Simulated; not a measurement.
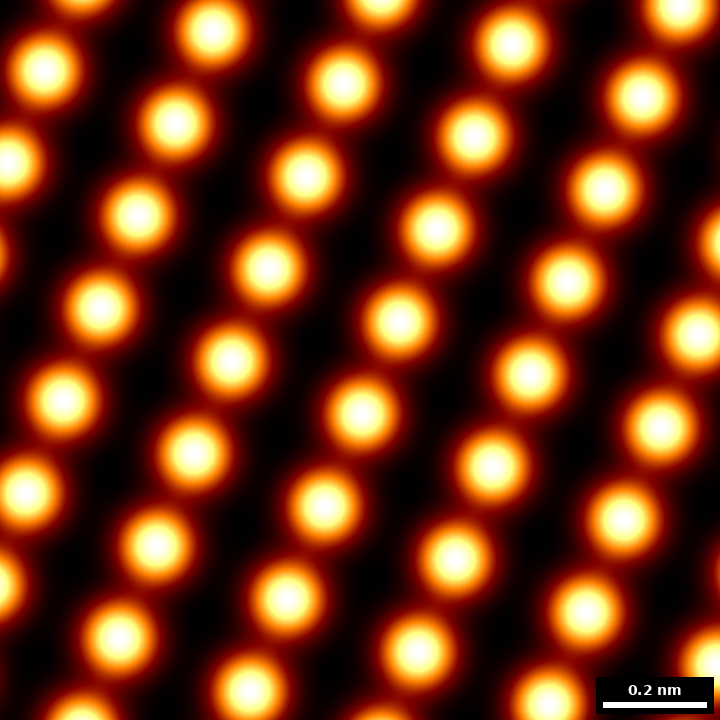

An image along [110] of one of the structures below (computed or model cells, partly hypothetical, each in its standard cell). Simulated incoherent Z contrast: every atom adds Z^1.7 spread by a probe of 1.14 Å full width; channelling and multiple scattering are left out. The probe carries 25 % of its weight in a tail 2.5 times as wide.

A. Ta
Space group Fddd:1 (No. 70). a = 2.887 Å, b = 5.204 Å, c = 9.947 Å, α = 90.00°, β = 90.00°, γ = 90.00°
```csv
atom,site,symmetry,x,y,z
Ta,8a,222,0.0000,0.0000,0.0000
```

B. Ta
Space group P6_3/mmc (No. 194). a = 2.933 Å, b = 2.933 Å, c = 9.972 Å, α = 90.00°, β = 90.00°, γ = 120.00°
```json
{"atom": "Ta", "site": "2a", "symmetry": "-3m.", "x": "0.0000", "y": "0.0000", "z": "0.0000"}
{"atom": "Ta", "site": "2c", "symmetry": "-6m2", "x": "0.3333", "y": "0.6667", "z": "0.2500"}
```

C. Ta
Space group Im-3m (No. 229). a = 3.255 Å, b = 3.255 Å, c = 3.255 Å, α = 90.00°, β = 90.00°, γ = 90.00°
```csv
atom,site,symmetry,x,y,z
Ta,2a,m-3m,0.0000,0.0000,0.0000
```

D. Ta
Space group Pm-3m (No. 221). a = 2.742 Å, b = 2.742 Å, c = 2.742 Å, α = 90.00°, β = 90.00°, γ = 90.00°
```json
{"atom": "Ta", "site": "1a", "symmetry": "m-3m", "x": "0.0000", "y": "0.0000", "z": "0.0000"}
```

### Which structure was imaged?

D, Ta. Along [110] the projected cells are A 2.52 × 5.13 Å, 104°; B 2.54 × 9.97 Å, 90°; C 1.63 × 2.30 Å, 90°; D 1.94 × 2.74 Å, 90°. The image repeats as D does.

Structure D: coordinates from a relaxation with DFT, PBE, plane waves (420 eV) with PAW, scalar-relativistic; the starting structure was generated, so it need not be a known form of this composition.

Time and hardware: 4 timed runs behind this needed 2.7 s to 6 min of wall time each, on 1 to 4 threads of Intel Xeon Platinum 8259CL (Skylake/Cascade Lake), where recorded. Launch command of the longest: `dft run input.yaml --threads 1 --pin off --max-ram 3584MiB --backend cpu --events-out ev --progress --plain --runs-dir out`. Some hosts were shared, and the program was a development build.
